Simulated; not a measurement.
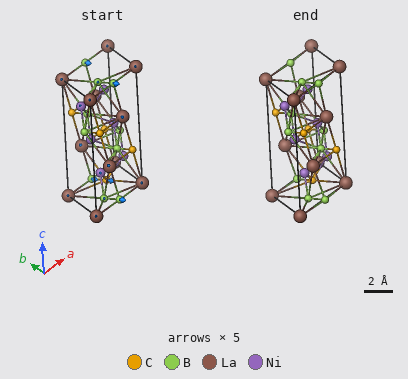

The structure of a defect cell of composition LaNi2B2C before (left) and after (right) a relaxation, at one scale. The blue arrows give the displacements, magnified 5 times.

The picture is a ball-and-stick view of the cell of the calculation, reduced to other axes, seen slightly off an axis. Lengths and directions refer to the drawn axes.

Atoms near the defect were shaken at random by about 0.03 Å in each direction, so part of the fall in energy undoes that.

These are results of DFT PBE, scalar-relativistic, plane waves, PAW, not measurements. Settings: plane-wave cutoff 420 eV; k-point mesh 5 × 5 × 5; occupations gaussian; smearing width 0.05 eV; no spin polarisation; atoms relaxed in a fixed cell; force threshold 0.03 eV/Å; at most 40 steps.

> Summarise the run.

After 3 accepted moves (5 points after the start) the energy has fallen by 0.176 eV per cell of the calculation. Largest force component: 2.3 eV/Å at the start, 0.0085 eV/Å at the end. The line search rejected the trial step at point 1 of the run, counted from 0. 1 step only repeated the SCF at the same geometry. A C atom moves most: 0.15 Å roughly along [3 −3 −1]. By element the largest moves are C 0.15 Å, B 0.13 Å, La 0.05 Å, Ni 0.03 Å. The cell stays as it was. Among the contacts that change: C–La 3.415 → 3.246 Å, C–La 3.039 → 3.191 Å, C–Ni 2.171 → 2.034 Å, C–La 3.040 → 3.162 Å. Among the angles between lasting bonds that change: La–B–La 178.7° → 171.5°, La–B–La 178.6° → 171.6°, C–B–La 89.0° → 94.2°.

Limits of the set-up: the periodic images lie only 5.4 Å apart, so the values are limited by the cell's size; an element that often carries a moment was run without spin polarisation.

The PBE relaxation behind this (18 atoms in its input) took 4.2 min (wall time) on 8 threads of Arm Neoverse V1, with a peak memory of 1.9 GiB. The command was `dft run input.yaml --threads 8 --pin off --max-ram 14336MiB --backend cpu --events-out ev --progress --plain --runs-dir out`. The host was shared, and the program was a development build.
